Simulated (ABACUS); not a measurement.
Electronic-structure run, with input and output: ZrO2 (part 2 of 2)

Continued. System: ZrO2 (Fm-3m, 3 atoms in the cell). Method: Kohn-Sham DFT of a periodic cell, PBE, SG15 ONCV 1.2 PBE, no spin polarisation (ABACUS 3.10.1); cutoff 1360.57 eV, 8×8×8 k-mesh, fermi-dirac of 0.05 eV. The structure derives from a Materials Project entry.

Geometry of the input (Å; fractional positions):
```
0.0000  2.5451  2.5451
2.5451  0.0000  2.5451
2.5451  2.5451  0.0000
Zr 0.0000  0.0000  0.0000
O  0.7500  0.7500  0.7500
O  0.2500  0.2500  0.2500
```

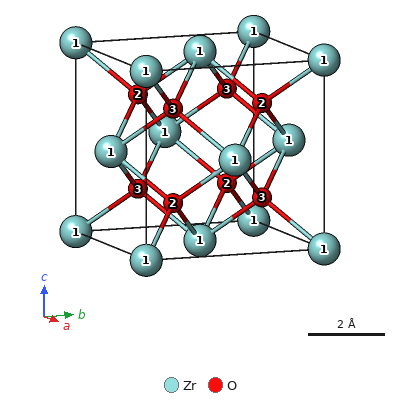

Figure 1. The structure (ball-and-stick view of the cell 4 times as large as that of the calculation, set on its symmetry axes, seen slightly off an axis; atoms are numbered from 1 in the order of the input).

### What the program printed, continued
```
----------------------------------------------------------
     Energy           Rydberg                 eV
----------------------------------------------------------
 E_KohnSham     -159.2166171580      -2166.2532096331
 E_Harris       -159.3204870736      -2167.6664323367
 E_Fermi        0.9748276583         13.2632107204
----------------------------------------------------------

 LCAO ALGORITHM --------------- ION=   1  ELEC=   4--------------------------------

 Density error is 0.0275352047665
----------------------------------------------------------
     Energy           Rydberg                 eV
----------------------------------------------------------
 E_KohnSham     -159.2155724823      -2166.2389960914
 E_Harris       -159.5077289642      -2170.2139889526
 E_Fermi        1.0275916644         13.9811018533
----------------------------------------------------------

 LCAO ALGORITHM --------------- ION=   1  ELEC=   5--------------------------------

 Density error is 0.00531338480027
----------------------------------------------------------
     Energy           Rydberg                 eV
----------------------------------------------------------
 E_KohnSham     -159.2200160981      -2166.2994545854
 E_Harris       -159.2239913550      -2166.3535407313
 E_Fermi        1.0412415285         14.1668177812
----------------------------------------------------------

 LCAO ALGORITHM --------------- ION=   1  ELEC=   6--------------------------------

 Density error is 0.000552913385917
----------------------------------------------------------
     Energy           Rydberg                 eV
----------------------------------------------------------
 E_KohnSham     -159.2202128989      -2166.3021321978
 E_Harris       -159.2193504445      -2166.2903979041
 E_Fermi        1.0452657268         14.2215698086
----------------------------------------------------------

 LCAO ALGORITHM --------------- ION=   1  ELEC=   7--------------------------------

 Density error is 7.94758580789e-05
----------------------------------------------------------
     Energy           Rydberg                 eV
----------------------------------------------------------
 E_KohnSham     -159.2202146193      -2166.3021556056
 E_Harris       -159.2192948243      -2166.2896411528
 E_Fermi        0.9635081494         13.1092009011
----------------------------------------------------------

 LCAO ALGORITHM --------------- ION=   1  ELEC=   8--------------------------------

 Density error is 2.84817913789e-05
----------------------------------------------------------
     Energy           Rydberg                 eV
----------------------------------------------------------
 E_KohnSham     -159.2202146700      -2166.3021562948
 E_Harris       -159.2201011595      -2166.3006119062
 E_Fermi        0.9636017318         13.1104741546
----------------------------------------------------------

 LCAO ALGORITHM --------------- ION=   1  ELEC=   9--------------------------------

 Density error is 1.5315766098e-06
----------------------------------------------------------
     Energy           Rydberg                 eV
----------------------------------------------------------
 E_KohnSham     -159.2202146755      -2166.3021563696
 E_Harris       -159.2202045075      -2166.3020180279
 E_Fermi        0.9635826380         13.1102143705
----------------------------------------------------------

 LCAO ALGORITHM --------------- ION=   1  ELEC=  10--------------------------------

 Density error is 2.32202065793e-07
----------------------------------------------------------
     Energy           Rydberg                 eV
----------------------------------------------------------
 E_KohnSham     -159.2202146755      -2166.3021563700
 E_Harris       -159.2202183761      -2166.3022067190
 E_Fermi        0.9635815159         13.1101991033
----------------------------------------------------------

 LCAO ALGORITHM --------------- ION=   1  ELEC=  11--------------------------------

 Density error is 5.88393517288e-09
----------------------------------------------------------
     Energy           Rydberg                 eV
----------------------------------------------------------
 E_KohnSham     -159.2202146755      -2166.3021563700
 E_KS(sigma->0) -159.2202146755      -2166.3021563699
 E_Harris       -159.2202148873      -2166.3021592519
 E_band         -4.4899349845        -61.0886994384
 E_one_elec     -25.4642850665       -346.4593724005
 E_Hartree      27.4561629760        373.5602616905
 E_xc           -26.0887809575       -354.9560748952
 E_Ewald        -135.1233116276      -1838.4469707646
 E_entropy(-TS) -0.0000000000        -0.0000000001
 E_descf        0.0000000000         0.0000000000
 E_exx          0.0000000000         0.0000000000
 E_Fermi        0.9635815864         13.1102000633
----------------------------------------------------------

 charge density convergence is achieved
 final etot is -2166.3021564 eV
 EFERMI = 13.110200063 eV

 STATE ENERGY(eV) AND OCCUPATIONS    NSPIN == 1
 1/29 kpoint (Cartesian) = 0.0000 0.0000 0.0000 (940 pws)
       1       -35.9729     0.00390625
       2       -13.7962     0.00390625
       3       -13.7962     0.00390625
       4       -13.7962     0.00390625
       5       -6.00833     0.00390625
       6       -3.44095     0.00390625
       7        6.91479     0.00390625
       8        6.91479     0.00390625
       9        6.91479     0.00390625
      10        11.6172     0.00390625
      11        11.6172     0.00390625
      12        11.6172     0.00390625
      13        15.4857    9.08171e-24
      14        15.4857    9.08171e-24
      15        18.7885    1.86410e-52
      16        21.4853    7.02244e-76
      17        21.4853    7.02244e-76
      18        21.4853    7.02244e-76
      19        26.5800        0.00000
      20        26.5800        0.00000
      21        26.5800        0.00000
      22        34.9139        0.00000

 2/29 kpoint (Cartesian) = 0.024557 0.024557 0.024557 (948 pws)
       1       -35.9661      0.0312500
       2       -13.9063      0.0312500
       3       -13.8065      0.0312500
       4       -13.8065      0.0312500
       5       -5.79258      0.0312500
       6       -3.59962      0.0312500
       7        7.06565      0.0312500
       8        7.06565      0.0312500
       9        7.33521      0.0312500
      10        11.2511      0.0312500
      11        11.3385      0.0312500
      12        11.3385      0.0312500
      13        15.7708    2.42950e-25
      14        15.7708    2.42950e-25
      15        19.2560    1.29852e-55
      16        20.9809    1.35070e-70
      17        21.2618    4.91237e-73
      18        21.2618    4.91237e-73
      19        26.2361        0.00000
      20        27.0716        0.00000
      21        27.0716        0.00000
      22        35.3662        0.00000

 3/29 kpoint (Cartesian) = 0.049115 0.049115 0.049115 (944 pws)
       1       -35.9498      0.0312500
       2       -14.1548      0.0312500
       3       -13.8313      0.0312500
       4       -13.8313      0.0312500
       5       -5.32750      0.0312500
       6       -3.88206      0.0312500
       7        7.43553      0.0312500
       8        7.43553      0.0312500
       9        8.32535      0.0312500
      10        10.5204      0.0312500
      11        10.8502      0.0312500
      12        10.8502      0.0312500
      13        16.1809    6.65180e-29
      14        16.1809    6.65180e-29
      15        18.9914    2.57749e-53
      16        20.8412    2.20927e-69
      17        20.8412    2.20927e-69
      18        21.2783    3.52530e-73
      19        25.5462        0.00000
      20        28.4247        0.00000
      21        28.4247        0.00000
      22        34.0574        0.00000

 4/29 kpoint (Cartesian) = 0.073672 0.073672 0.073672 (951 pws)
       1       -35.9333      0.0312500
       2       -14.3831      0.0312500
       3       -13.8558      0.0312500
       4       -13.8558      0.0312500
       5       -5.06054      0.0312500
       6       -3.91083      0.0312500
       7        7.79570      0.0312500
       8        7.79570      0.0312500
       9        9.26602      0.0312500
      10        9.91088      0.0312500
      11        10.5635      0.0312500
      12        10.5635      0.0312500
      13        16.2227    2.88247e-29
      14        16.2227    2.88247e-29
      15        18.3097    2.15231e-47
      16        20.6187    1.88997e-67
      17        20.6187    1.88997e-67
      18        21.6241    3.49757e-76
      19        25.6361        0.00000
      20        30.2912        0.00000
      21        30.2912        0.00000
      22        33.2221        0.00000

 5/29 kpoint (Cartesian) = 0.098229 0.098229 0.098229 (948 pws)
       1       -35.9265      0.0156250
       2       -14.4727      0.0156250
       3       -13.8659      0.0156250
       4       -13.8659      0.0156250
       5       -5.04742      0.0156250
       6       -3.80912      0.0156250
       7        7.93138      0.0156250
       8        7.93138      0.0156250
       9        9.62845      0.0156250
      10        9.67688      0.0156250
      11        10.5093      0.0156250
      12        10.5093      0.0156250
      13        16.1274    9.69117e-29
      14        16.1274    9.69117e-29
      15        18.2175    6.80171e-47
      16        20.5907    1.65518e-67
      17        20.5907    1.65518e-67
      18        21.2825    1.62190e-73
      19        26.1807        0.00000
      20        31.3541        0.00000
      21        31.3541        0.00000
      22        33.5673        0.00000

 6/29 kpoint (Cartesian) = 0.0000 0.0000 0.049115 (945 pws)
       1       -35.9639      0.0234375
       2       -13.9187      0.0234375
       3       -13.8219      0.0234375
       4       -13.8219      0.0234375
       5       -5.71467      0.0234375
       6       -3.65641      0.0234375
       7        7.10001      0.0234375
       8        7.10001      0.0234375
       9        7.53175      0.0234375
      10        10.4255      0.0234375
      11        11.6511      0.0234375
      12        11.6511      0.0234375
      13        15.6566    1.78573e-24
      14        15.9608    4.07075e-27
      15        19.4802    1.09906e-57
      16        20.9510    1.84226e-70
      17        20.9510    1.84226e-70
      18        21.1881    1.60765e-72
      19        26.3250        0.00000
      20        27.1431        0.00000
      21        27.1431        0.00000
      22        34.6206        0.00000

[... levels at 23 further k points ...]

 correction force for each atom along direction 1 is -3.57422e-14
 correction force for each atom along direction 2 is 1.03313e-13
 correction force for each atom along direction 3 is 1.95691e-13
------------------------------------------------------------------------------------------
 TOTAL-FORCE (eV/Angstrom)
------------------------------------------------------------------------------------------
                       Zr1         0.0000000000         0.0000000000         0.0000000000
                        O1         0.0000000000         0.0000000000         0.0000000000
                        O2         0.0000000000         0.0000000000         0.0000000000
------------------------------------------------------------------------------------------

----------------------------------------------------------------
 TOTAL-STRESS (KBAR)
----------------------------------------------------------------
        43.2285839097        -0.0000000000         0.0000000000
         0.0000000000        43.2285839097         0.0000000000
        -0.0000000000         0.0000000000        43.2285839097
----------------------------------------------------------------
 TOTAL-PRESSURE: 43.228584 KBAR

 --------------------------------------------
 !FINAL_ETOT_IS -2166.3021563699749095 eV
 --------------------------------------------
```

### Standard output
```
ABACUS v3.10.1

               Atomic-orbital Based Ab-initio Computation at UStc

%%%%%%%%%%%%%%%%%%%%%%%%%%%%%%%%%%%%%%%%%%%%%%%%%%%%%%%%%%%%%%%%%%%%%%%%%%%%%%%%%%%%%%%%%%%%%%%%%%%%%%%%%
 Warning: the number of valence electrons in pseudopotential > 4 for Zr: [Kr] 4d2 5s2
 Pseudopotentials with additional electrons can yield (more) accurate outcomes, but may be less efficient.
 If you're confident that your chosen pseudopotential is appropriate, you can safely ignore this warning.
%%%%%%%%%%%%%%%%%%%%%%%%%%%%%%%%%%%%%%%%%%%%%%%%%%%%%%%%%%%%%%%%%%%%%%%%%%%%%%%%%%%%%%%%%%%%%%%%%%%%%%%%%

 UNIFORM GRID DIM        : 45 * 45 * 45
 UNIFORM GRID DIM(BIG)   : 15 * 15 * 15
 ---------------------------------------------------------
 Self-consistent calculations for electrons
 ---------------------------------------------------------
 SPIN    KPOINTS         PROCESSORS  THREADS     NBASE
 1       29              4           4           93
 ---------------------------------------------------------
 Use Systematically Improvable Atomic bases
 ---------------------------------------------------------
 ELEMENT ORBITALS        NBASE       NATOM       XC
 Zr      4s3p3d1f-8au    35          1
 O       3s3p2d1f-6au    29          2
 ---------------------------------------------------------
 Initial plane wave basis and FFT box
 ---------------------------------------------------------
 -------------------------------------------
 SELF-CONSISTENT :
 -------------------------------------------
 START CHARGE      : atomic
 ITER       ETOT/eV          EDIFF/eV         DRHO
 GE1     -2.15917449e+03   0.00000000e+00   1.6654e-01
 GE2     -2.16226518e+03  -3.09068884e+00   1.6408e-01
 GE3     -2.16625321e+03  -3.98802792e+00   2.7531e-02
 GE4     -2.16623900e+03   1.42135417e-02   2.7535e-02
 GE5     -2.16629945e+03  -6.04584940e-02   5.3134e-03
 GE6     -2.16630213e+03  -2.67761247e-03   5.5291e-04
 GE7     -2.16630216e+03  -2.34077862e-05   7.9476e-05
 GE8     -2.16630216e+03  -6.89184116e-07   2.8482e-05
 GE9     -2.16630216e+03  -7.48181733e-08   1.5316e-06
 GE10    -2.16630216e+03  -3.39906835e-10   2.3220e-07
 GE11    -2.16630216e+03   3.86697195e-13   5.8839e-09
----------------------------------------------------------------
 TOTAL-STRESS (KBAR)
----------------------------------------------------------------
        43.2285839097        -0.0000000000         0.0000000000
         0.0000000000        43.2285839097         0.0000000000
        -0.0000000000         0.0000000000        43.2285839097
----------------------------------------------------------------
 TOTAL-PRESSURE: 43.228584 KBAR
```

### Key numbers

| quantity | value |
| --- | --- |
| outcome | converged |
| space group (tolerance 0.01 Å) | Fm-3m (225) |
| electrons treated | 24 |
| free energy | −2166.3022 eV |
| Fermi energy of the self-consistent step | 13.110 eV |
| gap on the k-point mesh | 3.33 eV |
| pressure | 4.32 GPa |
| largest force (length of the vector) | under 0.001 eV/Å |
| hardware | 4 threads of AMD EPYC (Zen 3), 16 GiB of memory available, shared host |

### Remarks

Points of doubt noted for this run: home made orbitals.
